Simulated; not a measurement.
## Energy of W along a strain of the cell

System: W (Fmmm, 1 atom in the cell).
Method: DFT PBE, scalar-relativistic, plane waves, PAW, no spin polarisation.

The 7 runs differ only in the geometry, by a strain of the cell at fixed fractional positions. Against run 4, the strain is εyz = η. The structure derives from an entry of the Crystallography Open Database.

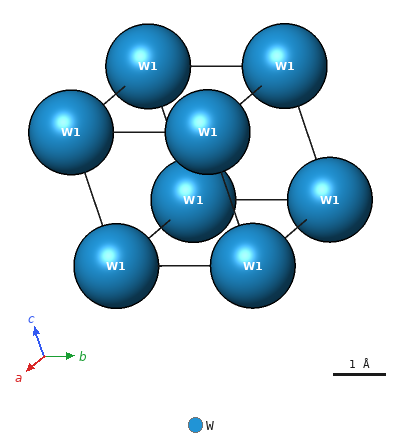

Figure 1. The structure of run 4 (spheres-only view of the cell of the calculation, seen at an oblique angle; atoms are numbered from 1 in the order of the input). An atom can appear more than once, as a periodic image.

### Input of run 4
```yaml
crystal:
  lattice:
    - [-1.5917793224, 1.5957587707, 1.5957587707]
    - [1.5917793224, -1.5877998741, 1.5877998741]
    - [1.5917793224, 1.5877998741, -1.5877998741]
  atoms:
    - { symbol: W, position: [0.0, 0.0, 0.0] }
basis:
  ecutwfc: 420
kpoints:
  mp_grid: { grid: [26, 26, 26] }
hamiltonian:
  xc: pbe
scf:
  occupations: { method: gaussian, width: 0.15 }
output:
  forces: true
  stress: true
  eigenvalues: true
```

Command:
```bash
dft run input.yaml --threads 1 --pin off --max-ram 2560MiB --backend cpu --events-out ev --progress --plain --runs-dir out
```

Lattice vectors (Å) and fractional positions of run 4:
```
  -1.591779    1.595759    1.595759
   1.591779   -1.587800    1.587800
   1.591779    1.587800   -1.587800
W   0.000000  0.000000  0.000000
```

Run 6 differs from it as follows:
```diff
-    - [-1.5917793224, 1.5957587707, 1.5957587707]
-    - [1.5917793224, -1.5877998741, 1.5877998741]
-    - [1.5917793224, 1.5877998741, -1.5877998741]
+    - [-1.5917793224, 1.6017279432, 1.6017279432]
+    - [1.5917793224, -1.5818307016, 1.5818307016]
+    - [1.5917793224, 1.5818307016, -1.5818307016]
```

### Results, with one run withheld

| run | strain parameter η (%) | free energy per atom, from the lowest run given (meV) | pressure (GPa) |
| --- | --- | --- | --- |
| 1 | −1.2500 | 2.83 | 0.12 |
| 2 | −0.7500 | 0.67 | 0.04 |
| 3 | −0.1250 | 0.00 | 0.02 |
| 4 | 0.0000 | 0.14 | 0.02 |
| 5 | 0.1250 | 0.36 | 0.03 |
| 6 | 0.3750 | ? | ? |
| 7 | 0.5000 | 1.57 | 0.07 |

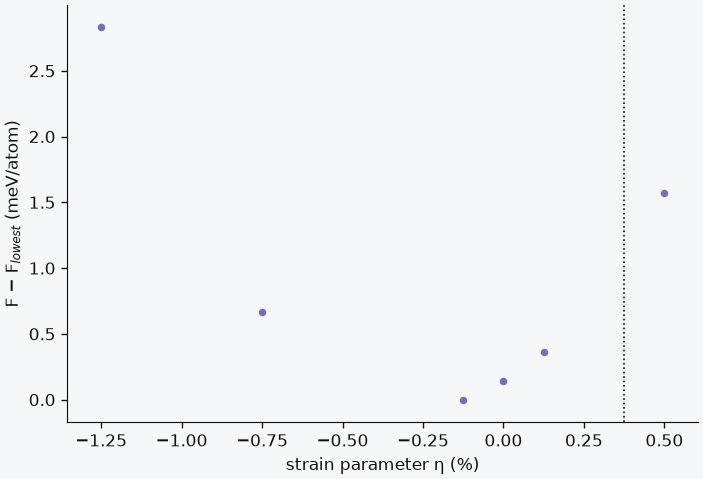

Figure 2. Free energy per atom of the runs given; the dotted line marks run 6.

Fit the runs given and predict run 6.

A cubic polynomial in the coordinate, fitted to the 6 runs given, misses them by under 0.01 meV per atom. With x = η + 0.2500, it reads F = −0.044446 + 0.0093526 x + 2.8687 x² − 0.015053 x³ (meV per atom). At run 6 it gives 1.08 meV per atom, and the run itself gives 1.08. The fit has its minimum at η = −0.2516 %.

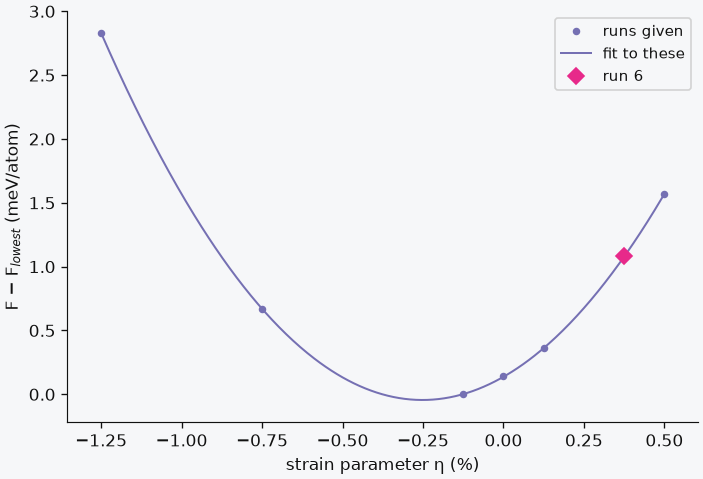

Figure 3. The fit and the withheld run.

### Output, shortened to warnings, some set-up lines, iterations and results (run 6)
```
Basis set: ecut = 420 eV, 321 PW (Γ), exchange–correlation on 40×40×40 points (8 copies of the dense FFT grid, shifted against one another)
Symmetry: 8 space group operations
k-points: 2471 of 17576
Initial density: superposition of atomic densities (neutral atoms: chi_scale 0, normalization atom), corrected by the library's trained network
[...]
SCF iter   1: F=—  HF=-10384.824859 eV  |F-HF|=—  |Δ(HF+E_count)|=         —  Δρ=1.54e-3  dr2=1.19e-4  ethr=1.77e-3  ⟨swp⟩=5.0  Hψ=143199  notcnv=0
SCF iter   2: F=—  HF=-10384.824580 eV  |F-HF|=—  |Δ(HF+E_count)|=   2.79e-4  Δρ=7.95e-4  dr2=2.89e-5  ethr=8.53e-7  ⟨swp⟩=2.3  Hψ=62181  notcnv=0
SCF iter   3: F=—  HF=-10384.824609 eV  |F-HF|=—  |Δ(HF+E_count)|=   2.95e-5  Δρ=1.60e-4  dr2=3.22e-6  ethr=2.07e-7  ⟨swp⟩=2.0  Hψ=41997  notcnv=0
SCF iter   4: F=—  HF=-10384.824608 eV  |F-HF|=—  |Δ(HF+E_count)|=   1.37e-6  Δρ=4.70e-5  dr2=3.66e-7  ethr=2.30e-8  ⟨swp⟩=2.0  Hψ=43110  notcnv=0
SCF iter   5: F=-10384.824608 eV  HF=-10384.824608 eV  |F-HF|=7.60e-9  |Δ(HF+E_count)|=   1.56e-7  Δρ=7.96e-6  dr2=1.03e-8  ethr=2.61e-9  ⟨swp⟩=2.5  Hψ=42066  notcnv=0
SCF iter   6: F=-10384.824608 eV  HF=-10384.824608 eV  |F-HF|=6.78e-10  |Δ(HF+E_count)|=   3.47e-9  Δρ=3.67e-6  dr2=9.55e-10  ethr=7.38e-11  ⟨swp⟩=2.1  Hψ=96105  notcnv=0
SCF 1 converged in 6 iterations: F = -10384.824608 eV  dr2 = 9.55e-10
SCF converged after 6 iterations
Free energy (F): -10384.824608 eV
Harris-Foulkes:  -10384.824608 eV  (|F-HF|=6.78e-10)
Internal energy: -10384.819415 eV  (E = F + TS)
E sigma→0 (E₀):  -10384.822012 eV
Entropy (-TS):   -0.005193 eV (-5.193 meV/atom)
Fermi energy:    22.181056 eV
--- Per-component energies (eV) ---
  E_band       = -87.435005
  E_kinetic    = 449.500482
  E_local      = -610.742065  (includes V_loc(G=0)·N_el)
  E_nonlocal   = 0.262225
  E_hartree    = 218.525781
  E_xc         = -266.834374
  E_vxc        = -238.648423  (∫ρ·V_xc dr)
  E_paw        = -8562.385424  (= ΣΔE_a)
  E_vpaw       = -124.859437  (= ΣTr[D̂ρ^β])
  E_aug_tail   = -0.000061  (compensation charges beyond the density's cutoff)
  E_ewald      = -1613.145978
  E_smearing   = -0.005193  (= −TS)
  E_closure    = 0.000000  (closes the sum)
  Σ components = -10384.824608   (vs F -10384.824608, Δ=0.00e0)
--- Forces (eV/Å), atoms counted from 1 ---
  atom   1  W      0.00000000     0.00000000    -0.00000000
  max |Σ_I F_I| component: 1.54e-33 eV/Å
--- Stress (GPa, compression-positive) ---
        0.069954      -0.000000       0.000000
        0.000000       0.049599      -1.785314
        0.000000      -1.785314       0.049599
  P = ⅓ Tr σ = 0.0564 GPa (0.564 kbar)
```

Notes: Spin–orbit coupling is left out, which matters for W.

Time and hardware: 7 timed runs behind this (PBE single point) needed 18 to 26 s of wall time each (median 18 s), on one thread of Arm Neoverse V2. The hosts were shared with other jobs. The program was a development build.
